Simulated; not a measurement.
# W$_{3}$N$_{4}$: 8 runs along one coordinate

System: W$_{3}$N$_{4}$ (P4/mmm, 7 atoms in the cell).
Method: DFT PBE, scalar-relativistic, plane waves, PAW, no spin polarisation.

The 8 runs differ only in the geometry, by a strain of the cell at fixed fractional positions. Against run 5, the strain is εzz = η. The structure derives from an entry of the Crystallography Open Database.

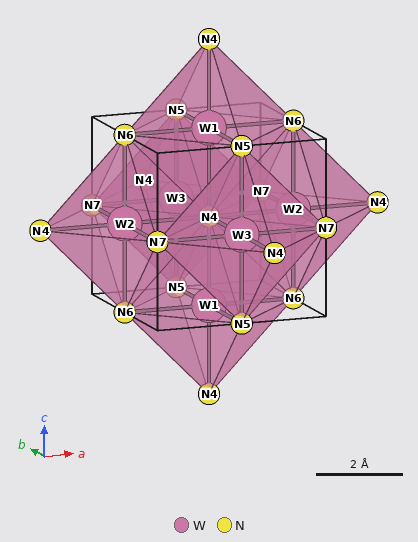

Figure 1. The structure of run 5 (polyhedral view of the cell of the calculation, seen slightly off an axis; polyhedra are completed across the faces of the cell; atoms are numbered from 1 in the order of the input). An atom can appear more than once, as a periodic image.

### Input of run 5
```yaml
crystal:
  lattice:
    - [4.2161367386, 0.0, 0.0]
    - [0.0, 4.2161367386, 0.0]
    - [0.0, 0.0, 4.2372174223]
  atoms:
    - { symbol: W, position: [0.5, 0.5, 0.0] }
    - { symbol: W, position: [0.0, 0.5, 0.5] }
    - { symbol: W, position: [0.5, 0.0, 0.5] }
    - { symbol: "N", position: [0.5, 0.5, 0.5] }
    - { symbol: "N", position: [0.5, 0.0, 0.0] }
    - { symbol: "N", position: [0.0, 0.5, 0.0] }
    - { symbol: "N", position: [0.0, 0.0, 0.5] }
basis:
  ecutwfc: 420
kpoints:
  mp_grid: { grid: [10, 10, 10] }
hamiltonian:
  xc: pbe
scf:
  occupations: { method: gaussian, width: 0.15 }
output:
  forces: true
  stress: true
  eigenvalues: true
```

Command:
```bash
dft run input.yaml --threads 2 --pin off --max-ram 5120MiB --backend cpu --events-out ev --progress --plain --runs-dir out
```

Run 6 differs from it as follows:
```diff
-    - [0.0, 0.0, 4.2372174223]
+    - [0.0, 0.0, 4.258298106]
```

### Results, with one run withheld

| run | strain parameter η (%) | free energy per atom, from the lowest run given (meV) | pressure (GPa) |
| --- | --- | --- | --- |
| 1 | −2.4876 | 9.69 | 7.47 |
| 2 | −1.9900 | 5.02 | 5.41 |
| 3 | −1.4925 | 1.82 | 3.46 |
| 4 | −0.9950 | 0.00 | 1.60 |
| 5 | 0.0000 | 0.09 | −1.86 |
| 6 | 0.4975 | ? | ? |
| 7 | 0.9950 | 4.58 | −4.98 |
| 8 | 1.2438 | 6.32 | −5.71 |

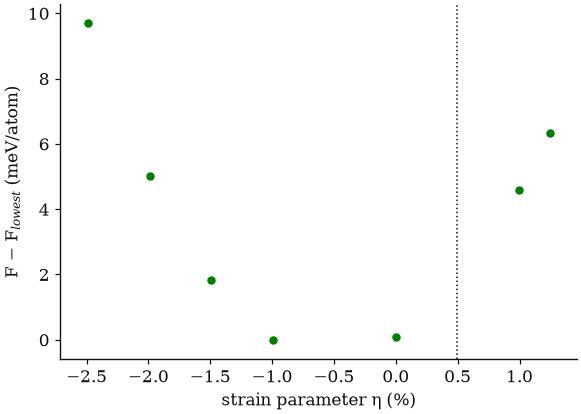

Figure 2. Free energy per atom of the runs given; the dotted line marks run 6.

Fit the runs given and predict run 6.

A cubic polynomial in the coordinate, fitted to the 7 runs given, misses them by at most 0.01 meV per atom. With x = η + 0.6752, it reads F = −0.49934 − 0.74052 x + 2.471 x² − 0.1223 x³ (meV per atom). At run 6 it gives 1.83 meV per atom, and the run itself gives 1.82. The fit has its minimum at η = −0.5237 %.

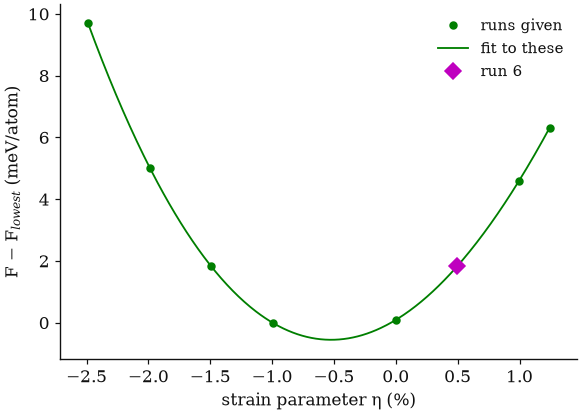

Figure 3. The fit and the withheld run.

### Output, shortened to warnings, some set-up lines, iterations and results (run 6)
```
Basis set: ecut = 420 eV, 1451 PW (Γ), exchange–correlation on 60×60×60 points (8 copies of the dense FFT grid, shifted against one another)
Symmetry: 16 space group operations
k-points: 126 of 1000
Initial density: superposition of atomic densities (neutral atoms: chi_scale 0, normalization atom), corrected by the library's trained network
[...]
SCF iter   1: F=—  HF=-32690.834482 eV  |F-HF|=—  |Δ(HF+E_count)|=         —  Δρ=7.14e-3  dr2=3.41e-2  ethr=1.77e-3  ⟨swp⟩=6.2  Hψ=19701  notcnv=0
SCF iter   2: F=—  HF=-32690.827952 eV  |F-HF|=—  |Δ(HF+E_count)|=   6.53e-3  Δρ=2.54e-3  dr2=2.59e-3  ethr=5.50e-5  ⟨swp⟩=2.8  Hψ=10234  notcnv=0  defer=2
SCF iter   3: F=—  HF=-32690.826934 eV  |F-HF|=—  |Δ(HF+E_count)|=   1.02e-3  Δρ=4.90e-4  dr2=1.66e-4  ethr=4.18e-6  ⟨swp⟩=2.0  Hψ=8606  notcnv=0  defer=2
SCF iter   4: F=—  HF=-32690.826904 eV  |F-HF|=—  |Δ(HF+E_count)|=   3.01e-5  Δρ=2.51e-4  dr2=5.20e-5  ethr=2.67e-7  ⟨swp⟩=2.1  Hψ=7149  notcnv=0  defer=2
SCF iter   5: F=—  HF=-32690.827483 eV  |F-HF|=—  |Δ(HF+E_count)|=   5.80e-4  Δρ=3.08e-5  dr2=4.34e-7  ethr=8.38e-8  ⟨swp⟩=2.0  Hψ=6722  notcnv=0  defer=2
SCF iter   6: F=-32690.827484 eV  HF=-32690.827484 eV  |F-HF|=4.78e-8  |Δ(HF+E_count)|=   1.49e-7  Δρ=1.14e-5  dr2=8.25e-8  ethr=1.61e-10  ⟨swp⟩=10.4  Hψ=22654  notcnv=0
SCF 1 converged in 6 iterations: F = -32690.827484 eV  dr2 = 8.25e-8
SCF converged after 6 iterations
Free energy (F): -32690.827484 eV
Harris-Foulkes:  -32690.827484 eV  (|F-HF|=4.78e-8)
Internal energy: -32690.793862 eV  (E = F + TS)
E sigma→0 (E₀):  -32690.810673 eV
Entropy (-TS):   -0.033622 eV (-4.803 meV/atom)
Fermi energy:    18.582087 eV
--- Per-component energies (eV) ---
  E_band       = -308.540237
  E_kinetic    = 1875.005046
  E_local      = -2999.579620  (includes V_loc(G=0)·N_el)
  E_nonlocal   = 181.176736
  E_hartree    = 1052.953151
  E_xc         = -1040.304891
  E_vxc        = -1020.947799  (∫ρ·V_xc dr)
  E_paw        = -26195.347663  (= ΣΔE_a)
  E_vpaw       = -450.098471  (= ΣTr[D̂ρ^β])
  E_aug_tail   = 0.000270  (compensation charges beyond the density's cutoff)
  E_ewald      = -5564.696892
  E_smearing   = -0.033622  (= −TS)
  E_closure    = -0.000000  (closes the sum)
  Σ components = -32690.827484   (vs F -32690.827484, Δ=0.00e0)
--- Forces (eV/Å), atoms counted from 1 ---
  atom   1  W      0.00000000    -0.00000000     0.00000000
  atom   2  W      0.00000000    -0.00000000     0.00000000
  atom   3  W      0.00000000     0.00000000     0.00000000
  atom   4  N      0.00000000     0.00000000     0.00000000
  atom   5  N     -0.00000000     0.00000000     0.00000000
  atom   6  N      0.00000000    -0.00000000     0.00000000
  atom   7  N     -0.00000000     0.00000000     0.00000000
  max |Σ_I F_I| component: 7.34e-29 eV/Å
--- Stress (GPa, compression-positive) ---
       -1.804633       0.000000       0.000000
        0.000000      -1.804633       0.000000
        0.000000       0.000000      -6.758520
  P = ⅓ Tr σ = -3.4559 GPa (-34.559 kbar)
```

Notes: Spin–orbit coupling is left out, which matters for W.

Cost: 8 timed runs behind this (PBE single point; inputs of 7 atoms) took 4.3 to 5.1 s of wall time each (median 4.6 s), on 2 threads of Intel Xeon 6975P-C (Granite Rapids). The hosts were shared, and the program was a development build.
